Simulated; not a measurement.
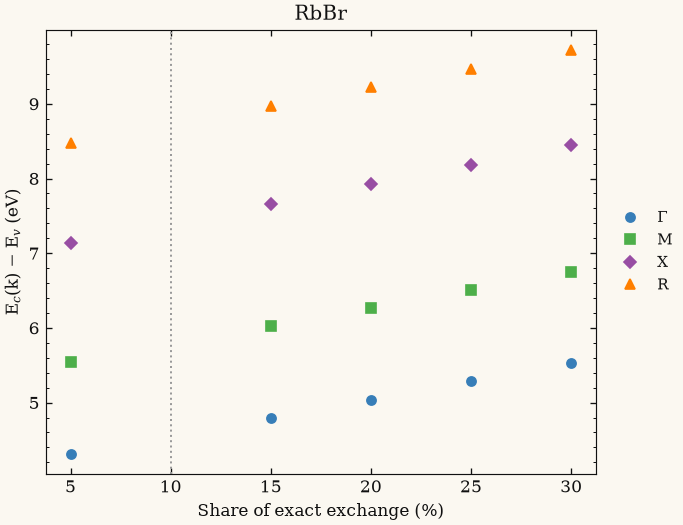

Lowest conduction level at each named k point, counted from the valence-band top at M. One run is left out (dotted line).

System: CsCl-type RbBr, space group Pm-3m, 2 atoms in the cell; cubic a = 4.126 Å. The share of short-range exact exchange is varied in a hybrid of HSE form (ω = 0.2 Å⁻¹). Level of theory: built-in PAW, no spin polarisation, no spin-orbit coupling, 4×4×4 k mesh, 420 eV cutoff, Fermi-Dirac smearing of 0.05 eV.

```
exact exchange  Γ (eV)  M (eV)  X (eV)  R (eV)
           5 %    4.32    5.55    7.14    8.48
          15 %    4.80    6.02    7.66    8.97
          20 %    5.04    6.26    7.92    9.22
          25 %    5.28    6.50    8.19    9.47
          30 %    5.53    6.75    8.45    9.72
```

Q: Fill in the row for 10 %.

A: Fits through the other points give 4.56 eV at Γ, 5.78 eV at M, 7.40 eV at X and 8.73 eV at R (straight lines). The run itself gives 4.56, 5.78, 7.40 and 8.73 eV, within 0.01 eV of the estimates.

Spin-orbit coupling is left out, which matters for Br. The PAW data sets were made with another functional. The usual form of RbBr is rocksalt.

Timing: 6 timed runs behind this (inputs of 2 atoms) needed 9.9 to 12 s of wall time each (median 11 s), on 2 threads of Intel Xeon Platinum 8488C (Sapphire Rapids). Launch command: `dft run input.yaml --threads 2 --pin off --max-ram 5632MiB --backend cpu --events-out ev --progress --plain --runs-dir out`. The hosts were shared, and the program was a development build.
